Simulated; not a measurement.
Input file:

```
crystal:
  lattice:
    - [-2.4732446225, 2.4732446225, 3.656357198]
    - [2.4732446225, -2.4732446225, 3.656357198]
    - [2.4732446225, 2.4732446225, -3.656357198]
  atoms:
    - { symbol: Si, position: [0.0, 0.0, 0.0] }
    - { symbol: Si, position: [0.75, 0.25, 0.5] }
    - { symbol: O, position: [0.9731664815, 0.625, 0.8481664815] }
    - { symbol: O, position: [0.375, 0.2231664815, 0.3481664815] }
    - { symbol: O, position: [0.7768335185, 0.125, 0.1518335185] }
    - { symbol: O, position: [0.875, 0.0268335185, 0.6518335185] }
basis:
  ecutwfc: 500
kpoints:
  mp_grid: { grid: [8, 8, 8] }
  band_path:
    path:
      - [[0.0, 0.0, 0.0], [0.0, 0.0, 0.5], [0.25, 0.25, 0.25], [0.0, 0.5, 0.0], [0.0, 0.0, 0.0], [0.5, 0.5, -0.5], [0.36438707, 0.63561293, -0.36438707]]
      - [[-0.36438707, 0.36438707, 0.36438707], [0.0, 0.0, 0.0]]
      - [[0.0, 0.0, 0.5], [-0.22877413, 0.22877413, 0.5]]
      - [[0.5, 0.5, -0.22877413], [0.5, 0.5, -0.5]]
    npoints: 14
hamiltonian:
  xc: r2scan
scf:
  occupations: { method: gaussian, width: 0.02 }
  n_extra_bands: 15
output:
  forces: true
  stress: true
  eigenvalues: true
  populations: true
  dos: { projected: true, de: 0.02, nscf_kmesh: { grid: [12, 12, 12] } }
  bader: true
  write_density: true
  write_potential: true
  elf: true
  volumetric_format: npy
```

Command:

```sh
dft run input.yaml --threads 1 --pin off --max-ram 2560MiB --backend cpu --events-out ev --progress --plain --runs-dir out
```

Below, planes, directions and counts refer to the conventional cell (a = 4.95 Å, b = 4.95 Å, c = 7.31 Å, α = 90.00°, β = 90.00°, γ = 90.00°).

Space group I-42d.

The calculation used an electronic-structure code, DFT r2SCAN, scalar-relativistic, plane waves, PAW.

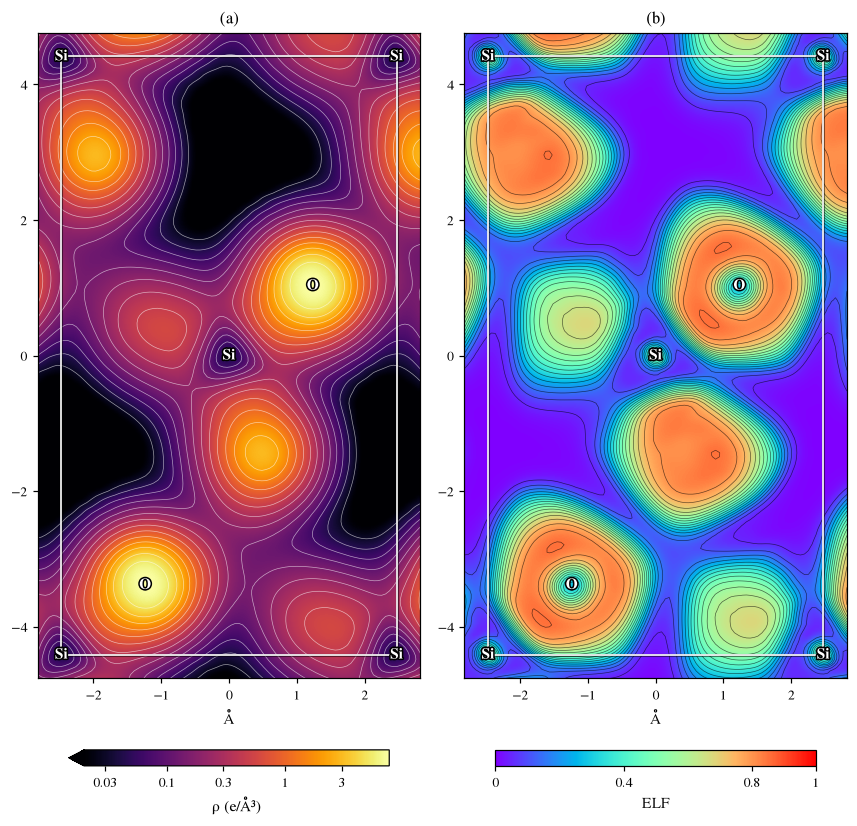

SiO2. (a) valence electron density; (b) electron localisation function on the (101̄) plane of the conventional cell.

**Interpret the plot.**

- The section cuts through Si and O sites.
- Atoms just off the plane (O, 0.5 Å away) can leave unmarked features too.
- Si–O (1.61 Å): ρ at the midpoint is about 1.3 e/Å³; the ELF peaks at about 0.85 between the atoms; a polar covalent bond.
- Between the atoms the lowest density in this plane is 0.004 e/Å³.
- The ELF also peaks beside O, away from the bonds: lone-pair regions.

**How much charge does the calculation move between the atoms?**

Electrons move from Si towards O. Bader charges: Si +3.37 and O −1.68 e.

Cost: a run of the r2SCAN single point behind this (6 atoms in its input) took 3.2 min (wall time) on one thread of Arm Neoverse V1. The host was shared, so the time is rough. The program was a development build.
